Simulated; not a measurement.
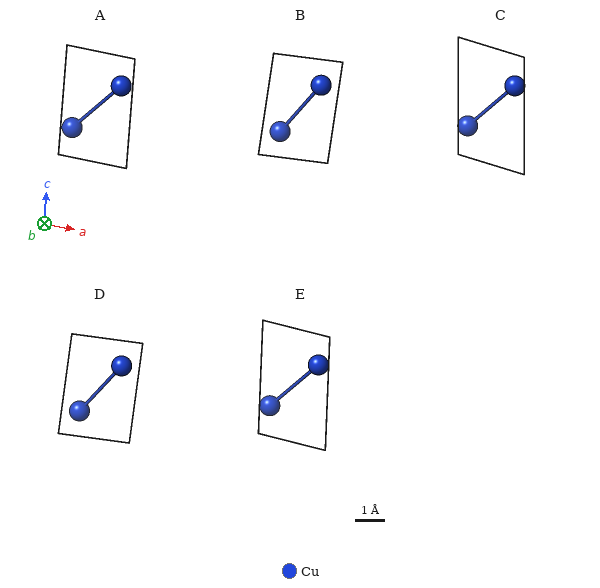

5 geometries from one relaxation of crystalline Cu (set up in P-1), in shuffled order. The picture is a ball-and-stick view of the cell of the calculation, reduced to other axes, seen along the b axis. Lengths and directions refer to the drawn axes.

Case: all atoms moved at random, sigma 0.02 Å for each component; relaxed back.

The calculation used DFT PBEsol, scalar-relativistic, plane waves, PAW. Set-up: plane-wave cutoff 420 eV; k-point mesh 14 × 14 × 14; occupations gaussian; smearing width 0.15 eV; no spin polarisation; cell and atoms relaxed; force threshold 0.01 eV/Å; at most 80 steps.

### Put them in the order of the run, from the start to the converged end.

C, E, A, B, D. They are steps 0, 2, 3, 5, 11, at +162 meV per atom, +152 meV per atom, +137 meV per atom, +15.5 meV per atom relative to the last. The largest moves relative to the cell, 0.28 Å, are those of Cu atoms. The drawn cell changes as follows: a 2.430 → 2.526 Å (+3.9 %), b 2.468 → 2.526 Å (+2.3 %), c 4.142 → 3.549 Å (−14.3 %), β 107.1° → 90.0°; the volume changes by −4.7 %. Near-neighbour distances that change, for instance: Cu–Cu 3.434 → 2.517 Å, Cu–Cu 2.430 → 2.526 Å, Cu–Cu 2.444 → 2.517 Å, Cu–Cu 2.468 → 2.526 Å. New near contacts form: Cu–Cu (3.42 → 2.52 Å), Cu–Cu (3.43 → 2.52 Å). The space group (tolerance 0.01 Å) goes from P-1 (No. 2) to I4/mmm (No. 139). After 9 accepted moves (11 points after the start) the energy has fallen by 162 meV per atom. Largest force component: 0.053 eV/Å at the start, 0.00011 eV/Å at the end. Pressure: 0.07 GPa at the start and −0.01 GPa at the end. At 2 points the geometry stayed and the basis and grid were re-selected for the new cell (energy shift of 5.2 meV per atom at most each time).

The PBEsol cell relaxation behind this (2 atoms in its input) needed 8.9 min of wall time on one thread of Arm Neoverse V2, with a peak memory of 0.89 GiB. Command: `dft run input.yaml --threads 1 --pin off --max-ram 2560MiB --backend cpu --events-out ev --progress --plain --runs-dir out`. The host was shared, and the program was a development build.
